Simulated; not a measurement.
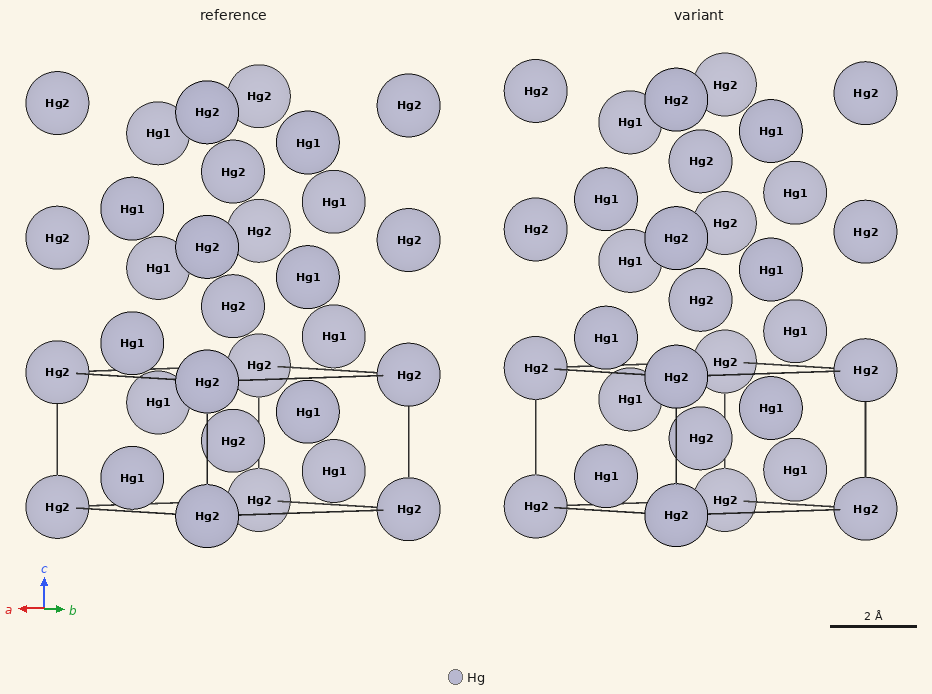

Left: a symmetric starting cell of Hg. Right: the same structure after one change, at the same scale. The picture is a spheres-only view of the conventional cell (2 times the calculation's cell), repeated 1 × 1 × 3 with one cell outlined, seen from a free direction. Lengths and directions refer to the drawn axes.

All numbers below come from DFT PBEsol, scalar-relativistic, plane waves, PAW. (plane-wave cutoff 420 eV; k-point mesh 16 × 16 × 16; occupations gaussian; smearing width 0.1 eV; no spin polarisation)

**Which change leads from the left to the right?**

The cell is strained by +2.9 % along c and −6.1 % across it (volume −9.3 %), the atoms keeping their fractional coordinates. No relaxation follows. The starting cell wasn't computed here and needn't be at equilibrium, so the pressure needn't be due to the change alone.

**And its effect?**

Among the bonded contacts that change: Hg–Hg 3.033 → 2.867 Å, Hg–Hg 3.145 → 3.236 Å. The space group stays I4_1/amd (No. 141). The pressure is 1.5 GPa (not all of it need come from the change, since the unchanged cell can be under pressure at this level too). The principal stresses (compression positive) are −0.7 GPa along c and 2.7 GPa across it. All forces vanish by symmetry.

The PBEsol single point behind this (2 atoms in its input) took 12 s of wall time on one thread (processor not recorded). The program was a development build.
